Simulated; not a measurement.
System: SiO₂, space group P4_2/mnm (No. 136).

Structure:
```yaml
crystal:
  lattice:
    - [4.23612, 0.00000, 0.00000]
    - [0.00000, 4.23612, 0.00000]
    - [0.00000, 0.00000, 2.69048]
  atoms:
    - { symbol: Si, position: [0.50000, 0.50000, 0.50000] }
    - { symbol: Si, position: [0.00000, 0.00000, 0.00000] }
    - { symbol: O, position: [0.69302, 0.69302, 0.00000] }
    - { symbol: O, position: [0.19302, 0.80698, 0.50000] }
    - { symbol: O, position: [0.30698, 0.30698, 0.00000] }
    - { symbol: O, position: [0.80698, 0.19302, 0.50000] }
```

Displacement pattern for amplitude 1 (x, y, z for each atom, in the order of the cell):
```
atom      x      y     z
 Si1   0.00   0.00  0.00
 Si2   0.00   0.00  0.00
  O3   0.71  -0.71  0.00
  O4   0.71   0.71  0.00
  O5  -0.71   0.71  0.00
  O6  -0.71  -0.71  0.00
```

Computed with an electronic-structure code: a normal mode of the cell frozen into a crystal at growing amplitude, by plane-wave density functional theory with PAW datasets, free energies less that of the undisturbed cell, pressure positive in compression; scalar-relativistic. Level: PBE, no spin polarisation.

- wave cutoff: 420 eV
- k mesh: 6×6×8
- occupations: Gaussian
- smearing width: 0.05 eV
- k shift: (0, 0, 0) (mesh steps)
- start: relaxed

The points at mode amplitude −0.15, −0.05, 0.1 and 0.2 follow from computed ones by symmetry.

What does the calculation give for the energy change, force along the mode, pressure and gap on the k mesh against mode amplitude? The mode amplitude takes the values −0.200, −0.150, −0.100, −0.050, 0.000, 0.025, 0.050, 0.075, 0.100, 0.125, 0.150, 0.175, 0.200 Å.

The energy rises on both sides of the starting structure, which is therefore the lowest of these points. The energy change is 267.2 meV/cell at mode amplitude −0.200 Å and 267.2 meV/cell at 0.200 Å; the lowest computed point is at mode amplitude 0.000 Å (0.0 meV/cell), and no other minimum shows. The force along the mode falls from 3.03 eV/Å at mode amplitude −0.200 Å to −3.03 eV/Å at 0.200 Å, and changes sign near 0.000 Å. The pressure goes from −2.893 GPa at mode amplitude −0.200 Å to −2.893 GPa at 0.200 Å, not monotonically, with a high of 0.002 GPa at 0.000 Å. The gap on the k mesh stays open and runs from 5.179 eV at mode amplitude −0.200 Å to 5.179 eV at 0.200 Å, with its least value, 5.040 eV, at 0.000 Å.

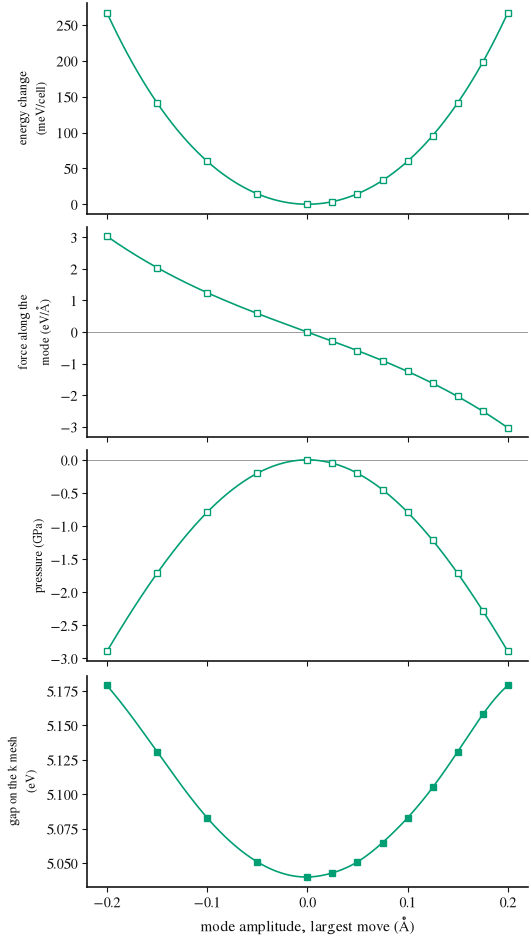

Time and hardware: 9 of the runs behind this (PBE single point; inputs of 6 atoms) took 0.71 to 10 s of wall time each (median 0.75 s), on 1 to 2 threads of AMD EPYC 7571 or AMD EPYC 9R45 (Zen 5). Launch command of the longest: `dft run input.yaml --threads 1 --pin off --max-ram 2560MiB --backend cpu --events-out ev --progress --plain --runs-dir out`. The hosts were shared, so the times are rough. The program was a development build.
